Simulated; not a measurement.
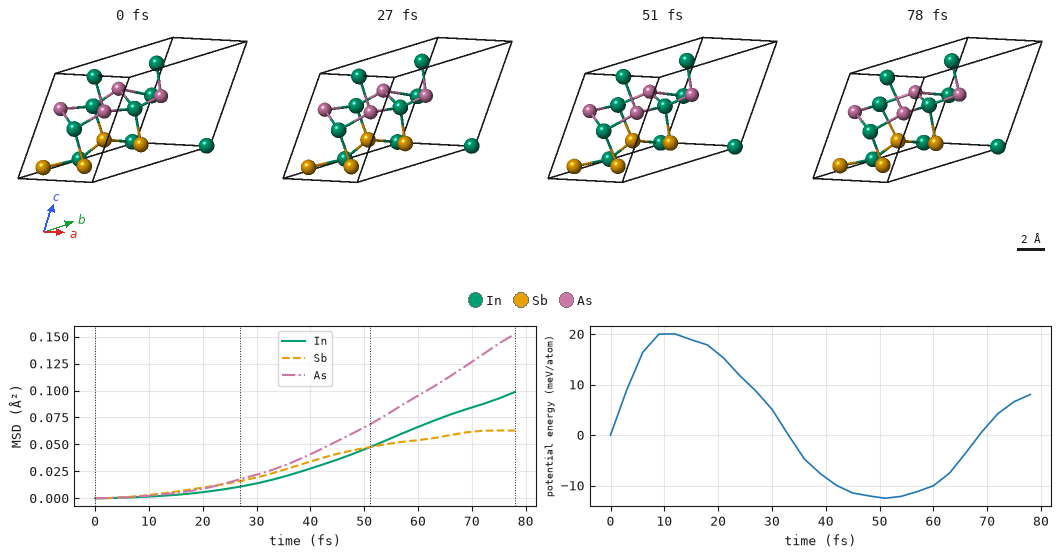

First-principles dynamics of a 16-atom cell of In2SbAs, 78 fs long. It starts from the last geometry of an earlier run, with fresh velocities. Frames and the history of the run. Style: ball-and-stick. Shown: the reduced simulation cell, from a free direction. Bonds to atoms that aren't drawn are left out. Lengths and directions refer to the drawn axes.

The calculation used an electronic-structure code, DFT PBE, scalar-relativistic, plane waves, PAW. Run with plane-wave cutoff 420 eV; k-point mesh 3 × 3 × 2; Fermi-Dirac smearing 0.103 eV; volume 1.06 times that of the reference cell; Langevin thermostat (NVT); set temperature 1200 K; time step 3 fs; friction 0.02 per fs.

### Describe the run.

In the second half of the run the atoms are, in the root-mean-square, this far from where they began (common drift taken out): As 0.30 Å, In 0.25 Å, Sb 0.23 Å. The run lasts only 78 fs, too short to tell vibration from diffusion. The mean temperature in the second half is 1259 K (standard deviation 193 K). The potential energy in the second half lies on average 5.6 meV per atom below the first frame. The mean pressure there is −1.2 GPa.

Cost: 15 min on 4 threads of Intel(R) Xeon(R) Processor @ 2.50GHz (Skylake/Cascade Lake), on a shared host, peak memory 2.2 GiB.
